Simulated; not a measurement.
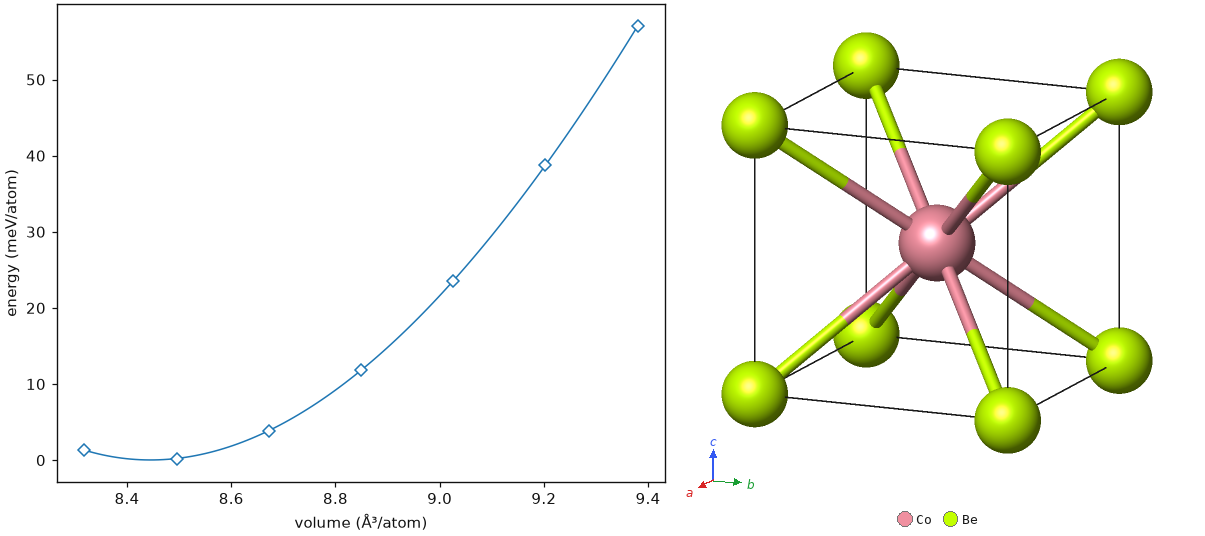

The figure shows the energy against volume for BeCo, space group Pm-3m (No. 221). The conventional cell is drawn beside the plot.

Starting cell:
```yaml
crystal:
  lattice:
    - [2.60600, 0.00000, 0.00000]
    - [0.00000, 2.60600, 0.00000]
    - [0.00000, 0.00000, 2.60600]
  atoms:
    - { symbol: Co, position: [0.50000, 0.50000, 0.50000] }
    - { symbol: Be, position: [0.00000, 0.00000, 0.00000] }
```

Method: all-electron LAPW DFT, collinear spins; energies at scaled volumes of the given cell, shape and fractions fixed, counted from the fit's minimum, third-order Birch-Murnaghan fit. Level: PBEsol, collinear spin.

- k mesh: 10×10×10
- occupations: Fermi–Dirac
- smearing width: 0.05 eV
- potentials: all electron LAPW, scalar relativistic
- program settings: basis error eV/atom 0.0005

This calculation gives: equilibrium volume 8.45 Å³/atom and bulk modulus 212 GPa.

Now Co is replaced by Ni on all its sites, which gives BeNi in the same structure. How do these quantities change?

The equilibrium volume rises from 8.45 to 8.62 Å³/atom (+2.0 %) and the bulk modulus falls from 212 to 197 GPa (−7.1 %).

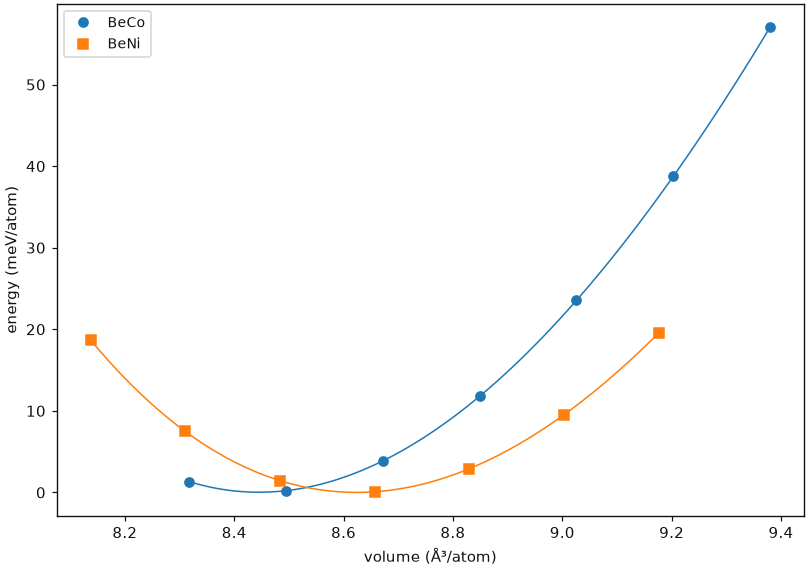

The two results together.

For BeNi, limits of the calculation: the program warns: seeded moment not kept.

V0 and the bulk modulus come from third-order Birch–Murnaghan fits.

Cost: of two timed runs behind this (PBEsol equation of state; inputs of 2 atoms), the shorter needed 75 s of wall time and the longer 84 s, on 2 threads of Arm Neoverse V1 or Arm Neoverse V2. The hosts were shared with other jobs. The program was a development build.
